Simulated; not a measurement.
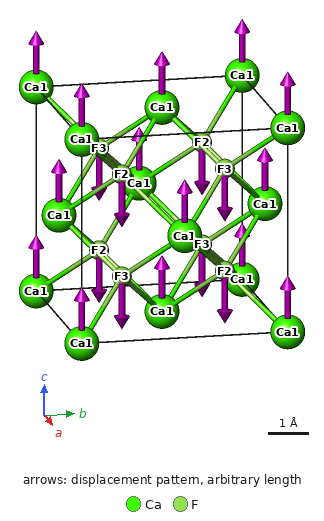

The lowest optical mode of solid CaF$_{2}$ relaxed at 4 GPa, space group Fm-3m (No. 225), at the zone centre. The purple arrows are the displacements of the atoms (eigenvector over the root of the mass), of arbitrary overall length and sign. The picture is a ball-and-stick view of the conventional cell (4 times the calculation's cell), seen slightly off an axis. Lengths and directions refer to the drawn axes.

The calculation used an electronic-structure code, DFT PBEsol, scalar-relativistic, plane waves, PAW. (plane-wave cutoff 420 eV; k-point mesh 8 × 8 × 8; occupations fixed; target pressure 4 GPa; no spin polarisation)

Frequencies are those without the non-analytic (LO–TO) term.

**Is the structure stable against all modes at this point?**

Yes: this softest mode has a real frequency, and so have all others here. That speaks for this wave vector alone: the rest of the zone isn't judged here. This is the T₁u mode (triply degenerate; one member of the set is drawn) at 278 cm⁻¹, the lowest optical level, infrared-active by symmetry. The F sublattice moves against the Ca sublattice, along c; the kinetic energy is shared as F 51 %, Ca 49 %. Its infrared intensity is 20 (D/Å)²/amu for the set. The value is the transverse one; the longitudinal partner lies at 487 cm⁻¹.

Run time: a run of the PBEsol phonon calculation behind this needed 31 s on one thread of Intel Xeon Platinum 8259CL (Skylake/Cascade Lake), with a peak memory of 0.58 GiB. Launch command: `dft run input.yaml --threads 1 --pin off --max-ram 1228MiB --backend cpu --events-out ev --progress --plain --runs-dir out`. The host was shared, so the time is rough. The program was a development build.
